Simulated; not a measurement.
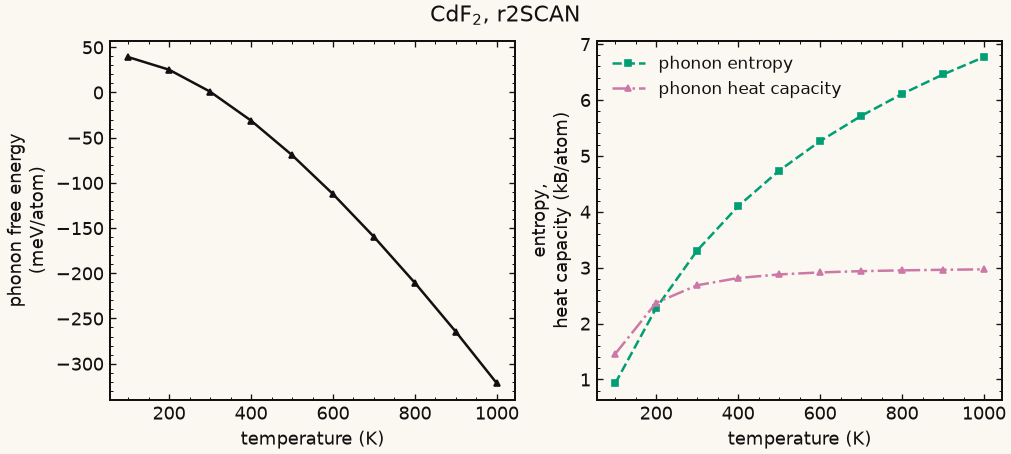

How it was computed, with an electronic-structure code: plane-wave density functional theory, PAW datasets, Gaussian smearing 0.05 eV: harmonic lattice thermodynamics at fixed volume from displacements in the supercell given; kB is Boltzmann's constant. Level: r2SCAN, no spin polarisation.

```csv
setting,value
PAW set,soft_2
wave cutoff,500 eV
symmetry use,detected
k mesh of unit cell,8×8×8
supercell,"(2, 2, 2)"
```

The given structure:
```
CELL_PARAMETERS angstrom
0.00000 2.69410 2.69410
2.69410 0.00000 2.69410
2.69410 2.69410 0.00000
ATOMIC_POSITIONS crystal
Cd 0.00000 0.00000 0.00000
F 0.25000 0.25000 0.25000
F 0.75000 0.75000 0.75000
```

**Figure.** Phonon free energy, phonon entropy and phonon heat capacity against temperature for CdF₂, space group Fm-3m (No. 225).

The phonon free energy falls from 39 meV/atom at temperature 100 K to −322 meV/atom at 1000 K. The phonon entropy rises from 0.928 kB/atom at temperature 100 K to 6.767 kB/atom at 1000 K. The phonon heat capacity rises from 1.456 kB/atom at temperature 100 K to 2.969 kB/atom at 1000 K. The zero point phonon energy is 41.9 meV/atom.

Time and hardware: the r2SCAN phonon run behind this took 3.4 min (wall time) on 4 threads of Intel Xeon at 2.5 GHz (Skylake/Cascade Lake), with a peak memory of 4.1 GiB. The command was `dft run input.yaml --threads 4 --pin off --max-ram 7168MiB --backend cpu --events-out ev --progress --plain --runs-dir out`. The host was shared with other jobs. The program was a development build.
